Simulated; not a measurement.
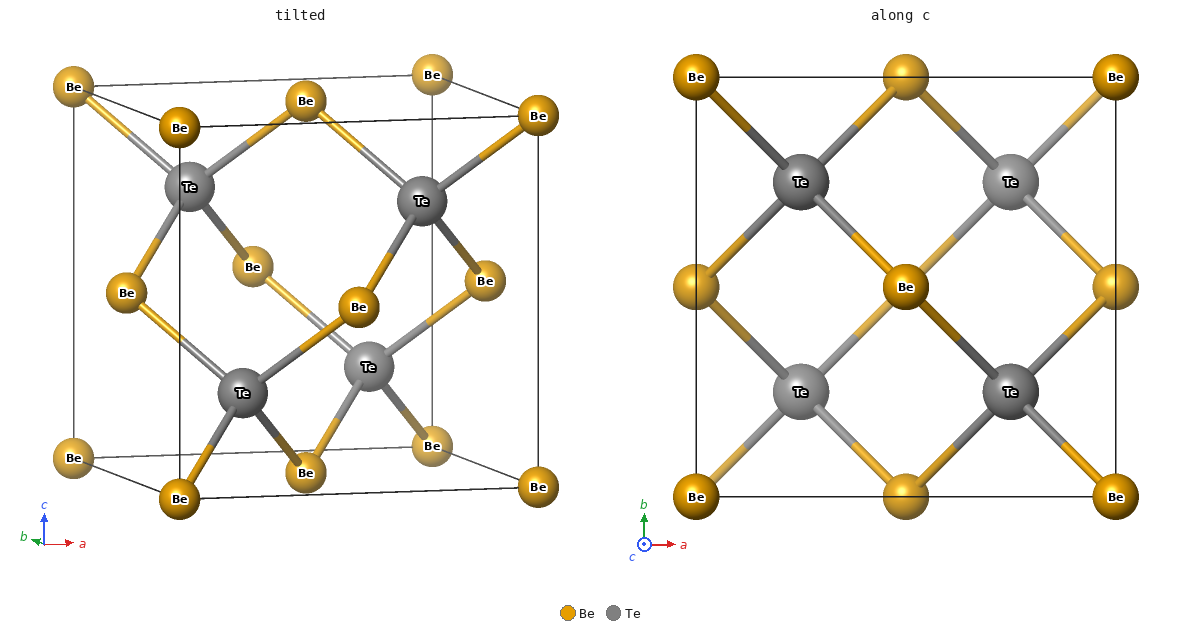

Crystal structure, ball-and-stick style, seen slightly off an axis and along the c axis. The edges of the conventional unit cell are marked. Cell: a = 5.66 Å, b = 5.66 Å, c = 5.66 Å, α = 90.00°, β = 90.00°, γ = 90.00°.

Starting structure: a structure as deposited in the Crystallography Open Database. Earlier steps of the study, as a rule a relaxation of our own, may have changed the cell and positions, so they can lie some per cent off the listed ones. The program was used for an electronic-structure calculation on it.

Describe the arrangement of the atoms.

Answer. Chemical formula BeTe. Symmetry: F-43m (No. 216), face-centred cubic lattice. Its structure type: zinc blende (sphalerite type). Counting shared atoms by their share gives 4 Be, 4 Te, or 8 atoms. Each Be atom has four Te in a tetrahedral arrangement at about 2.5 Å around it. Te bonds to four Be in a tetrahedral arrangement at about 2.5 Å. The bonds build a three-dimensional framework.

All computed values are from DFT PBE, scalar-relativistic, plane waves, PAW. Settings: a kinetic-energy cutoff of 420 eV, k-points about 0.24 Å⁻¹ apart, Gaussian smearing of 0.02 eV, no spin polarisation.

Predict the gap.

Answer. A semiconductor at this level, with a gap of 2.03 eV, indirect.

List the Bader charges.

Answer. Be +1.47 e; Te -1.47 e.

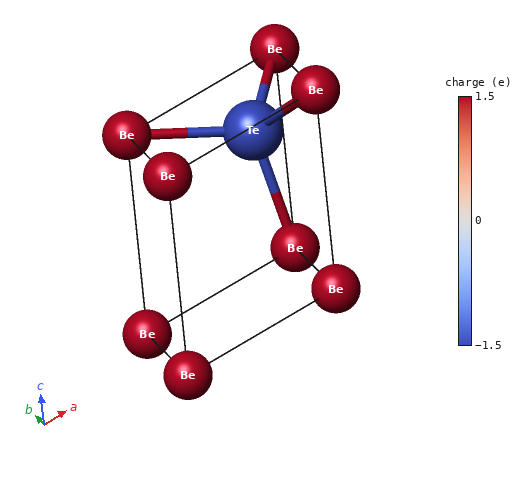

The atoms coloured by those charges. The run's cell of 2 atoms is drawn, so axes and origin can differ from the first picture.

Can this geometry be taken as optimised?

Answer. Yes. All forces vanish to within 0.01 eV/Å. The pressure is 0.0 GPa, close to zero.

Timing: a run of the PBE single point behind this (2 atoms in its input) needed 24 s of wall time on one thread of Arm Neoverse V2, with a peak memory of 0.31 GiB. Command: `dft run input.yaml --threads 1 --pin off --max-ram 2560MiB --backend cpu --events-out ev --progress --plain --runs-dir out`. The host was shared, and the program was a development build.
